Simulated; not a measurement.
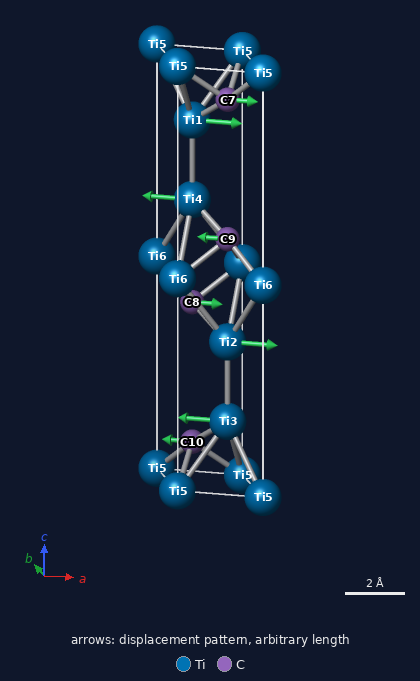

One vibrational mode of crystalline Ti3C2 at the zone centre. The green arrows are the displacements of the atoms (eigenvector over the root of the mass), of arbitrary overall length and sign. Style: ball-and-stick. Shown: the cell of the calculation, slightly off an axis.

All numbers below come from DFT PBEsol, scalar-relativistic, plane waves, PAW. Set-up: plane-wave cutoff 420 eV; k-point mesh 12 × 12 × 4; occupations fermi dirac; smearing width 0.15 eV; no spin polarisation.

The frequencies depend somewhat on the k-mesh and the smearing.

Give the symmetry, activity and frequency of this mode.

This is the E₁g mode (doubly degenerate; one member of the set is drawn) at 150 cm⁻¹, optical level 3 of 18, counted from below (1 lower level is imaginary, so the structure is unstable), Raman-active by symmetry. The Ti (2a) atoms stay at rest; all motion is along a; atoms of one kind move against one another, with no net shift of any sublattice; the kinetic energy is shared as Ti 92 %, C 8 %.

A run of the PBEsol phonon calculation behind this took 7.9 min (wall time) on 2 threads of Arm Neoverse V2, with a peak memory of 3.8 GiB. Command: `dft run input.yaml --threads 2 --pin off --max-ram 7168MiB --backend cpu --events-out ev --progress --plain --runs-dir out`. The host was shared with other jobs. The program was a development build.
